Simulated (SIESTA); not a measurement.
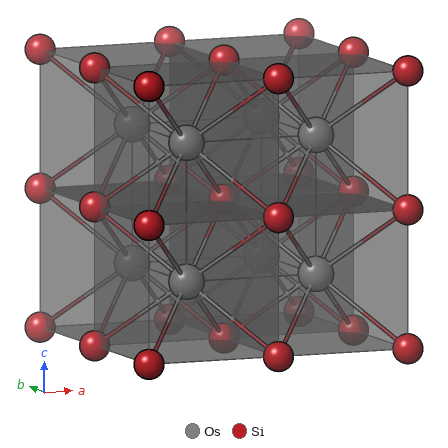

System: SiOs, space group Pm-3m (No. 221). The picture shows the cell.

Structure:
```xyz
2
Lattice="2.9378 0.0000 0.0000 0.0000 2.9378 0.0000 0.0000 0.0000 2.9378" Properties=species:S:1:pos:R:3 pbc="T T T"
Os    0.0000    0.0000    0.0000
Si    1.4689    1.4689    1.4689
```

Calculation (SIESTA 5.4.2): DFT in numerical atomic orbitals with pseudopotentials, no spin polarisation; elastic constants in Voigt order on the axes of the given cell. Level: WC.

- k mesh: 7×7×7
- occupations: Fermi–Dirac
- smearing width: 0.05 eV
- potentials: PseudoDojo 0.4 standard NC
- program settings: basis DZP, mesh cutoff 800 Ry

Describe the result: the Young's modulus as a function of direction in the xy, xz and yz planes.

Over all directions E runs from 256 to 532 GPa, a ratio of 2.1. E is 532 GPa along x, y and z alike, and 256 GPa along the body diagonal x + y + z. The Hill averages are K = 318 GPa and G = 132 GPa; K/G = 2.40.

Stiffness matrix C (GPa), Voigt order:
|  | xx | yy | zz | yz | xz | xy |
| --- | --- | --- | --- | --- | --- | --- |
| xx | 608.0 | 172.5 | 172.5 | 0.0 | 0.0 | 0.0 |
| yy | 172.5 | 608.0 | 172.5 | 0.0 | 0.0 | 0.0 |
| zz | 172.5 | 172.5 | 608.0 | 0.0 | 0.0 | 0.0 |
| yz | 0.0 | 0.0 | 0.0 | 93.6 | 0.0 | 0.0 |
| xz | 0.0 | 0.0 | 0.0 | 0.0 | 93.6 | 0.0 |
| xy | 0.0 | 0.0 | 0.0 | 0.0 | 0.0 | 93.6 |

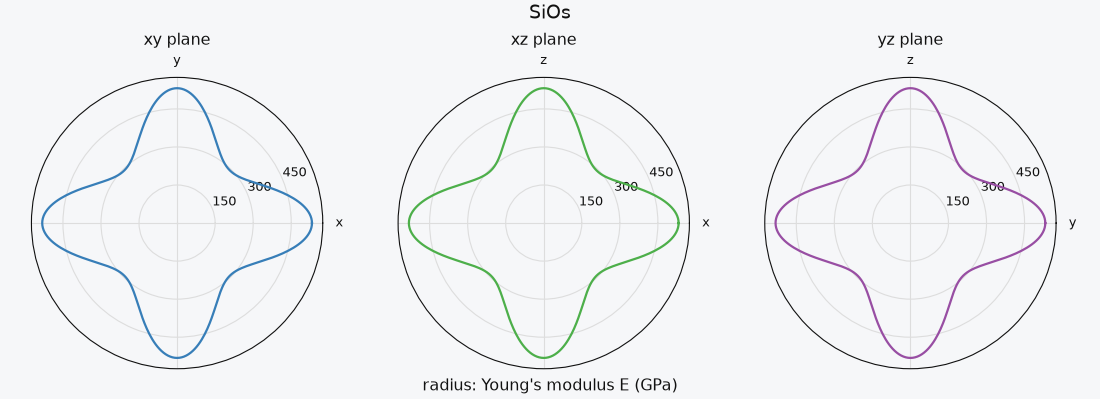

Limits of the calculation: short basis over semicore shells.

Time and hardware: the WC elastic-constant run behind this (2 atoms in its input) needed 17 min of wall time on one thread of Arm Neoverse V1. The host was shared with other jobs, which can slow a run.
